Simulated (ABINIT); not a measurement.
## Geometry relaxation of AlRu (part 1 of 2)

AlRu (Pm-3m, 2 atoms in the cell), computed with Kohn-Sham DFT of a periodic cell, PBE with D3, unnamed-code PAW PBE default generated set, frozen core, no spin polarisation (ABINIT 10.8.3).

The structure derives from an entry of the Crystallography Open Database.

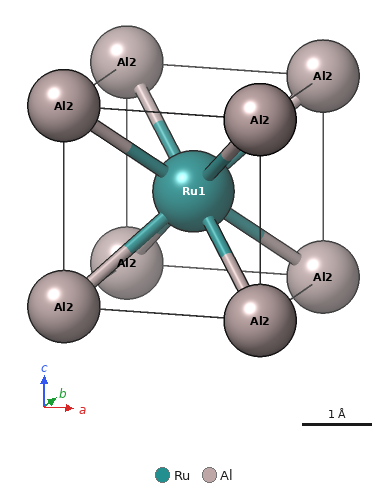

**Figure 1.** The input geometry (ball-and-stick view of the cell of the calculation, seen slightly off an axis; atoms are numbered from 1 in the order of the input).

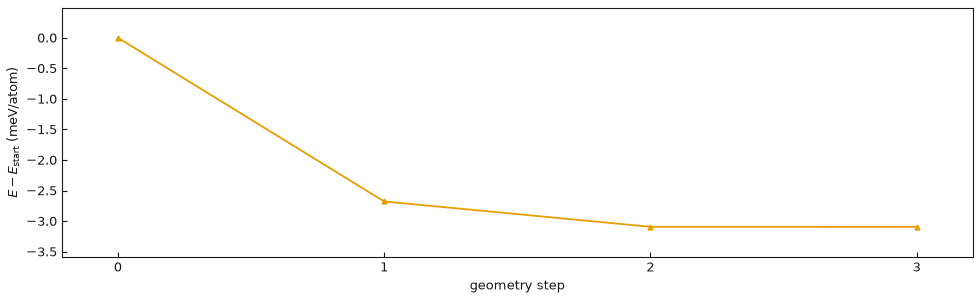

**Figure 2.** Progress of the relaxation, step by step (steps are counted from 0).

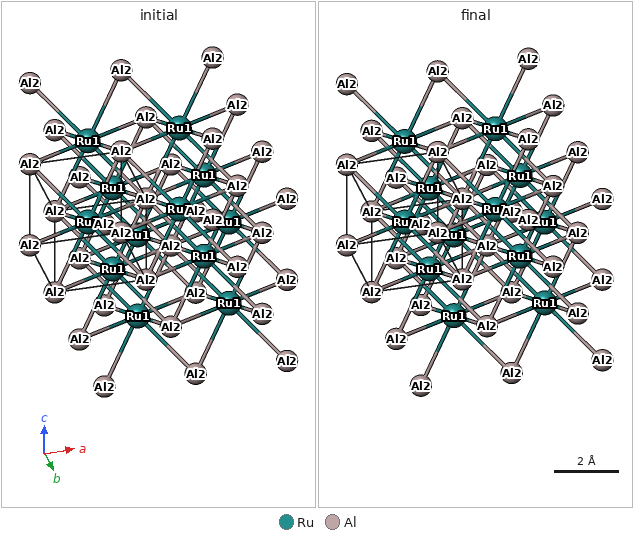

**Figure 3.** Before (left) and after (right) the relaxation, at one scale (ball-and-stick view of the cell of the calculation, repeated 2 × 3 × 2, seen at an oblique angle). The energy falls by 3.1 meV per atom in 3 geometry steps. All forces vanish by symmetry, so only the cell relaxes. No atom moves by more than 0.005 Å relative to the cell. The volume changes by −1.9 %, with a = b = c 2.992 → 2.973 Å (−0.6 %). Among the contacts that change: Ru1–Al2 2.591 → 2.575 Å. The space group stays Pm-3m (No. 221). (Atoms are counted from 1 in the order of the input.)

The input and output of the run follow.

**Input**
```
# Pseudopotentials
pp_dirpath "./"
pseudos "Ru.GGA_PBE-dft.xml, Al.GGA_PBE-dft.xml"

# Structure
acell 3*1.0
rprim
     5.6533046744     0.0000000000     0.0000000000
     0.0000000000     5.6533046744     0.0000000000
     0.0000000000     0.0000000000     5.6533046744
ntypat 2
znucl 44 13
natom 2
typat 1 2
chkprim 0
chksymtnons 0
tolsym 1.0e-6
xred
            1/2            1/2            1/2
            0.0            0.0            0.0

# Plane-wave basis
ecut 15.4
pawecutdg 30.8
pawxcdev 0
pawovlp -1
ecutsm 0.5

# k points
kptopt 1
ngkpt 7 7 7
nshiftk 1
shiftk 0.0 0.0 0.0

# Exchange and correlation
ixc 11
vdw_xc 6

# Bands and occupations
nband 14
occopt 3
tsmear 0.00183747

# SCF cycle
nstep 80
tolvrs 1.0e-10

# Output
iomode 3
prteig 0
prtebands 0
prtwf 0
prtden 0

# Relaxation
ionmov 2
optcell 2
ntime 50
tolmxf 2.0e-5
dilatmx 1.08
```

Command:
```bash
abinit run.abi > log 2>&1
```

**The program's output**
```
.Version 10.8.3 of ABINIT
 Symmetries : space group Pm -3 m (#221); Bravais cP (primitive cubic)
================================================================================
 Values of the parameters that define the memory need of the present run
     intxc =       0    ionmov =       2      iscf =      17    lmnmax =      26
     lnmax =       8     mgfft =      24  mpssoang =       4    mqgrid =    3001
     natom =       2  nloc_mem =       2    nspden =       1   nspinor =       1
    nsppol =       1      nsym =      48    n1xccc =       1    ntypat =       2
    occopt =       3   xclevel =       2
       mpw =         672          nfft =       13824          nkpt =          20
 PAW method is used; the additional fine FFT grid is defined by:
   mgfftf=        32    nfftf =     32768
================================================================================
================================================================================

--------------------------------------------------------------------------------
------------- Echo of variables that govern the present computation ------------
--------------------------------------------------------------------------------
 -outvars: echo values of preprocessed input variables --------
            acell      1.0000000000E+00  1.0000000000E+00  1.0000000000E+00 Bohr
              amu      1.01070000E+02  2.69815390E+01
          chkprim           0
      chksymtnons           0
          dilatmx      1.08000000E+00
             ecut      1.54000000E+01 Hartree
           ecutsm      5.00000000E-01 Hartree
           ionmov           2
              ixc          11
         kptrlatt        7    0    0      0    7    0      0    0    7
          kptrlen      3.95731327E+01
            natom           2
            nband          14
            ngfft          24      24      24
          ngfftdg          32      32      32
             nkpt          20
            nstep          80
             nsym          48
            ntime          50
           ntypat           2
           occopt           3
          optcell           2
        pawecutdg      3.08000000E+01 Hartree
          pawovlp     -1.0000000000E+00
         pawxcdev           0
           prtden           0
        prtebands           0
           prteig           0
            prtwf           0
            rprim      5.6533046744E+00  0.0000000000E+00  0.0000000000E+00
                       0.0000000000E+00  5.6533046744E+00  0.0000000000E+00
                       0.0000000000E+00  0.0000000000E+00  5.6533046744E+00
          spgroup         221
           tolmxf      2.00000000E-05
           tolsym      1.00000000E-06
           tolvrs      1.00000000E-10
           tsmear      1.83747000E-03 Hartree
            typat      1  2
           useylm           1
           vdw_xc           6
           xangst      1.4957999990E+00  1.4957999990E+00  1.4957999990E+00
                       0.0000000000E+00  0.0000000000E+00  0.0000000000E+00
            xcart      2.8266523372E+00  2.8266523372E+00  2.8266523372E+00
                       0.0000000000E+00  0.0000000000E+00  0.0000000000E+00
             xred      5.0000000000E-01  5.0000000000E-01  5.0000000000E-01
                       0.0000000000E+00  0.0000000000E+00  0.0000000000E+00
            znucl       44.00000   13.00000

================================================================================

 chkinp: Checking input parameters for consistency.

================================================================================
== DATASET  1 ==================================================================

--- !DatasetInfo
iteration_state: {dtset: 1, }
dimensions: {natom: 2, nkpt: 20, mband: 14, nsppol: 1, nspinor: 1, nspden: 1, mpw: 672, }
cutoff_energies: {ecut:  15.4, pawecutdg:  30.8, }
electrons: {nelect:   1.90000000E+01, charge:   0.00000000E+00, occopt:   3.00000000E+00, tsmear:   1.83747000E-03, }
meta: {optdriver: 0, ionmov: 2, optcell: 2, iscf: 17, paral_kgb: 0, }
...

 Exchange-correlation functional for the present dataset will be:
  GGA: Perdew-Burke-Ernzerhof functional - ixc=11
  J.P.Perdew, K.Burke, M.Ernzerhof, PRL 77, 3865 (1996)

 Real(R)+Recip(G) space primitive vectors, cartesian coordinates (Bohr,Bohr^-1):
 R(1)=  5.6533047  0.0000000  0.0000000  G(1)=  0.1768877  0.0000000  0.0000000
 R(2)=  0.0000000  5.6533047  0.0000000  G(2)=  0.0000000  0.1768877  0.0000000
 R(3)=  0.0000000  0.0000000  5.6533047  G(3)=  0.0000000  0.0000000  0.1768877
 Unit cell volume ucvol=  1.8067879E+02 bohr^3
 Angles (23,13,12)=  9.00000000E+01  9.00000000E+01  9.00000000E+01 degrees

 Coarse grid specifications (used for wave-functions):

 getcut: wavevector=  0.0000  0.0000  0.0000  ngfft=  24  24  24
         ecut(hartree)=     17.963   => boxcut(ratio)=   2.22515

 getcut : COMMENT -
  Note that boxcut > 2.2 ; recall that boxcut=Gcut(box)/Gcut(sphere) = 2
  is sufficient for exact treatment of convolution.
  Such a large boxcut is a waste : you could raise ecut
  e.g. ecut=   22.234505 Hartrees makes boxcut=2

 Fine grid specifications (used for densities):

 getcut: wavevector=  0.0000  0.0000  0.0000  ngfft=  32  32  32
         ecut(hartree)=     35.925   => boxcut(ratio)=   2.09789

--- Pseudopotential description ------------------------------------------------
- pspini: atom type   1  psp file is ./Ru.GGA_PBE-dft.xml
 Pseudopotential format is: paw10
 basis_size (lnmax)=  8 (lmn_size= 26), orbitals=   0   0   0   1   1   2   2   3
 Spheres core radius: rc_sph= 2.63805767
 Shapefunction is NUMERIC type: directly read from atomic data file
 Radius for shape functions =  2.63805767
 Compensation charge density is not taken into account in XC energy/potential

- pspini: atom type   2  psp file is ./Al.GGA_PBE-dft.xml
 Pseudopotential format is: paw10
 basis_size (lnmax)=  5 (lmn_size= 13), orbitals=   0   0   1   1   2
 Spheres core radius: rc_sph= 2.63805767
 Shapefunction is NUMERIC type: directly read from atomic data file
 Radius for shape functions =  2.63805767
 Compensation charge density is not taken into account in XC energy/potential

   8.22088619E+02                                ecore*ucvol(ha*bohr**3)
--------------------------------------------------------------------------------

================================================================================

=== [ionmov= 2] Broyden-Fletcher-Goldfarb-Shanno method (forces)
================================================================================

--- Iteration: ( 1/50) Internal Cycle: (1/1)
--------------------------------------------------------------------------------

---SELF-CONSISTENT-FIELD CONVERGENCE--------------------------------------------

--- !BeginCycle
iteration_state: {dtset: 1, itime: 1, icycle: 1, }
solver: {iscf: 17, nstep: 80, nline: 4, wfoptalg: 10, }
tolerances: {tolvrs: 1.00E-10, }
...

     iter   Etot(hartree)      deltaE(h)  residm     nres2
 ETOT  1  -97.497813767139    -9.750E+01 1.449E+00 1.204E+01
 ETOT  2  -97.912862472861    -4.150E-01 2.943E-02 1.480E+01
 ETOT  3  -97.862336896663     5.053E-02 1.707E-02 3.924E-01
 ETOT  4  -97.862266561243     7.034E-05 9.291E-03 1.664E-01
 ETOT  5  -97.861786571049     4.800E-04 7.322E-04 1.854E-03
 ETOT  6  -97.861786209051     3.620E-07 4.599E-04 5.847E-04
 ETOT  7  -97.861784748509     1.461E-06 2.033E-04 2.477E-06
 ETOT  8  -97.861784752591    -4.083E-09 4.369E-04 1.059E-07
 ETOT  9  -97.861784752840    -2.483E-10 1.657E-04 9.189E-08
 ETOT 10  -97.861784752541     2.984E-10 1.546E-04 5.166E-10
 ETOT 11  -97.861784752543    -2.018E-12 1.295E-04 2.722E-11

 At SCF step   11       nres2   =  2.72E-11 < tolvrs=  1.00E-10 =>converged.

 Cartesian components of stress tensor (hartree/bohr^3)
  sigma(1 1)=  1.32664212E-04  sigma(3 2)=  0.00000000E+00
  sigma(2 2)=  1.32664212E-04  sigma(3 1)=  0.00000000E+00
  sigma(3 3)=  1.32664212E-04  sigma(2 1)=  0.00000000E+00

--- !ResultsGS
iteration_state: {dtset: 1, itime: 1, icycle: 1, }
comment   : Summary of ground state results
lattice_vectors:
- [  5.6533047,   0.0000000,   0.0000000, ]
- [  0.0000000,   5.6533047,   0.0000000, ]
- [  0.0000000,   0.0000000,   5.6533047, ]
lattice_lengths: [   5.65330,    5.65330,    5.65330, ]
lattice_angles: [ 90.000,  90.000,  90.000, ] # degrees, (23, 13, 12)
lattice_volume:   1.8067879E+02
convergence: {deltae: -2.018E-12, res2:  2.722E-11, residm:  1.295E-04, diffor: null, }
etotal    :  -9.78617848E+01
entropy   :   0.00000000E+00
fermie    :   3.54186437E-01
cartesian_stress_tensor: # hartree/bohr^3
- [  1.32664212E-04,   0.00000000E+00,   0.00000000E+00, ]
- [  0.00000000E+00,   1.32664212E-04,   0.00000000E+00, ]
- [  0.00000000E+00,   0.00000000E+00,   1.32664212E-04, ]
pressure_GPa:  -3.9031E+00
xred      :
- [  5.0000E-01,   5.0000E-01,   5.0000E-01, Ru]
- [  0.0000E+00,   0.0000E+00,   0.0000E+00, Al]
cartesian_forces: # hartree/bohr
- [ -0.00000000E+00,  -0.00000000E+00,  -0.00000000E+00, ]
- [ -0.00000000E+00,  -0.00000000E+00,  -0.00000000E+00, ]
force_length_stats: {min:   0.00000000E+00, max:   0.00000000E+00, mean:   0.00000000E+00, }
...

 Integrated electronic density in atomic spheres:
 ------------------------------------------------
 Atom  Sphere_radius  Integrated_density
    1        2.63806         15.37878732
    2        2.63806          2.67004791

---OUTPUT-----------------------------------------------------------------------

 Cartesian coordinates (xcart) [bohr]
  2.82665233720000E+00  2.82665233720000E+00  2.82665233720000E+00
  0.00000000000000E+00  0.00000000000000E+00  0.00000000000000E+00
 Reduced coordinates (xred)
  5.00000000000000E-01  5.00000000000000E-01  5.00000000000000E-01
  0.00000000000000E+00  0.00000000000000E+00  0.00000000000000E+00
 Cartesian forces (fcart) [Ha/bohr]; max,rms= 0.00000E+00 0.00000E+00 (free atoms)
 -0.00000000000000E+00 -0.00000000000000E+00 -0.00000000000000E+00
 -0.00000000000000E+00 -0.00000000000000E+00 -0.00000000000000E+00
 Gradient of E wrt nuclear positions in reduced coordinates (gred)
  0.00000000000000E+00  0.00000000000000E+00  0.00000000000000E+00
  0.00000000000000E+00  0.00000000000000E+00  0.00000000000000E+00
 Scale of Primitive Cell (acell) [bohr]
  1.00000000000000E+00  1.00000000000000E+00  1.00000000000000E+00
 Real space primitive translations (rprimd) [bohr]
  5.65330467440000E+00  0.00000000000000E+00  0.00000000000000E+00
  0.00000000000000E+00  5.65330467440000E+00  0.00000000000000E+00
  0.00000000000000E+00  0.00000000000000E+00  5.65330467440000E+00
 Unitary Cell Volume (ucvol) [Bohr^3]=  1.80678790550487E+02
 Angles (23,13,12)= [degrees]
  9.00000000000000E+01  9.00000000000000E+01  9.00000000000000E+01
 Lengths [Bohr]
  5.65330467440000E+00  5.65330467440000E+00  5.65330467440000E+00
 Stress tensor in cartesian coordinates (strten) [Ha/bohr^3]
  1.32664212394617E-04  0.00000000000000E+00  0.00000000000000E+00
  0.00000000000000E+00  1.32664212394641E-04  0.00000000000000E+00
  0.00000000000000E+00  0.00000000000000E+00  1.32664212394638E-04
 Total energy (etotal) [Ha]= -9.78617847525432E+01

--- Iteration: ( 2/50) Internal Cycle: (1/1)
--------------------------------------------------------------------------------

---SELF-CONSISTENT-FIELD CONVERGENCE--------------------------------------------

--- !BeginCycle
iteration_state: {dtset: 1, itime: 2, icycle: 1, }
solver: {iscf: 17, nstep: 80, nline: 4, wfoptalg: 10, }
tolerances: {tolvrs: 1.00E-10, }
...

     iter   Etot(hartree)      deltaE(h)  residm     nres2
 ETOT  1  -97.867281542971    -9.787E+01 2.462E-03 1.290E+00
 ETOT  2  -97.866595682898     6.859E-04 1.334E-04 1.383E+00
 ETOT  3  -97.861962417533     4.633E-03 3.971E-04 1.234E-02
 ETOT  4  -97.861983256197    -2.084E-05 7.946E-05 5.762E-04
 ETOT  5  -97.861981761731     1.494E-06 1.430E-05 1.591E-05
 ETOT  6  -97.861981669461     9.227E-08 2.791E-05 1.043E-06
 ETOT  7  -97.861981664064     5.397E-09 7.500E-06 9.619E-09
 ETOT  8  -97.861981664081    -1.651E-11 1.492E-05 7.437E-10
 ETOT  9  -97.861981664078     2.913E-12 4.404E-06 1.424E-11

 At SCF step    9       nres2   =  1.42E-11 < tolvrs=  1.00E-10 =>converged.

 Cartesian components of stress tensor (hartree/bohr^3)
  sigma(1 1)=  4.95865947E-05  sigma(3 2)=  0.00000000E+00
  sigma(2 2)=  4.95865947E-05  sigma(3 1)=  0.00000000E+00
  sigma(3 3)=  4.95865947E-05  sigma(2 1)=  0.00000000E+00
```
